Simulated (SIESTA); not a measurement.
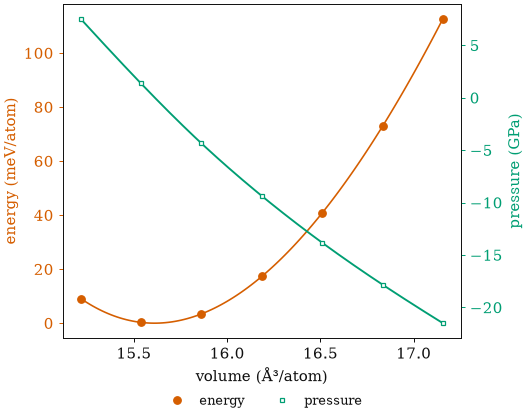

Calculation (SIESTA 5.4.2): DFT in numerical atomic orbitals with pseudopotentials, no spin polarisation; energies at scaled volumes of the given cell, shape and fractions fixed, counted from the fit's minimum, third-order Birch-Murnaghan fit. Level: PBEsol.

```
         setting                                                                     value
          k mesh                                                                     8×8×8
     occupations                                                               Fermi–Dirac
  smearing width                                                                   0.05 eV
      potentials  PseudoDojo 0.4 standard, converted to PSML, two zetas on semicore shells
program settings                                             basis DZP, mesh cutoff 800 Ry
```

Cell as given: a = 3.187 Å, b = 3.187 Å, c = 3.187 Å, α = 90.00°, β = 90.00°, γ = 90.00°; 2 atoms.

Caption: Energy and pressure against volume for TaRu, space group Pm-3m (No. 221).

A third-order Birch–Murnaghan fit gives V0 = 15.61 Å³/atom, B0 = 279 GPa and B′ = 4.3. The energy is 9 meV/atom at volume 15.21 Å³/atom and 113 meV/atom at 17.16 Å³/atom; the lowest computed point is at volume 15.54 Å³/atom (0 meV/atom), and no other minimum shows. The pressure falls from 7.54 GPa at volume 15.21 Å³/atom to −21.50 GPa at 17.16 Å³/atom, and changes sign near 15.62 Å³/atom.

Note: mulliken charges of long orbitals; short basis over semicore shells.

Run time: the PBEsol equation of state behind this (2 atoms in its input) took 8.7 min of wall time on one thread of Arm Neoverse V2. The host was shared, so the time is rough.
